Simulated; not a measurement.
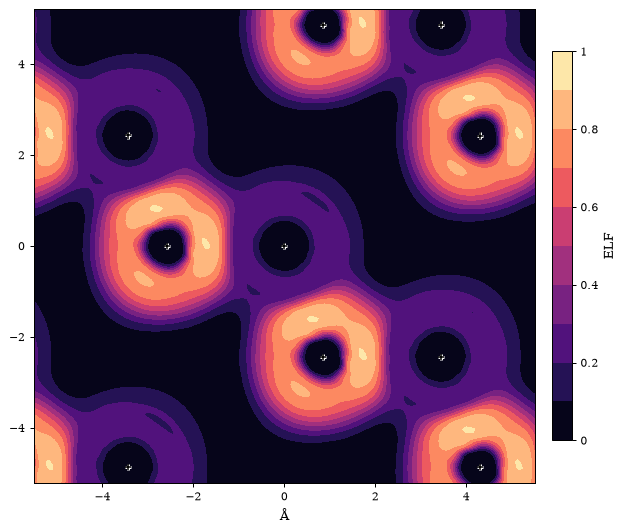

The ELF on a plane through atoms (crosses mark nuclei in the plane).

Computed with DFT PBE, scalar-relativistic, plane waves, PAW.

Candidates:
A. GaN, a = 3.22 Å, b = 3.22 Å, c = 5.24 Å, α = 90.00°, β = 90.00°, γ = 120.00°. Space group P6₃mc; a cell that goes back to a database of computed crystals (as listed there, or changed since), not necessarily the ambient phase.
B. In15P17 (cell with a defect), a = 10.32 Å, b = 10.32 Å, c = 10.32 Å, α = 109.47°, β = 109.47°, γ = 109.47°. 
C. W, a = 9.00 Å, b = 9.00 Å, c = 9.00 Å, α = 60.00°, β = 60.00°, γ = 60.00°. Space group Im-3m; a cell that goes back to a database of computed crystals (as listed there, or changed since), not necessarily the ambient phase.

**Which candidate gave the map?**

Candidate B: In15P17 on the (100) plane of the calculation cell, which holds In and P. In–P (2.59 Å): the ELF peaks at about 0.90 in the valence shell of P, 0.9 Å from its nucleus, and is about 0.55 at the midpoint.

Run times: 3 timed runs behind this (inputs of 4 to 32 atoms) needed 34 to 63 s of wall time each, on 1 to 4 threads of various Arm Neoverse and Intel Xeon processors. The hosts were shared, so the times are rough. The program was a development build.
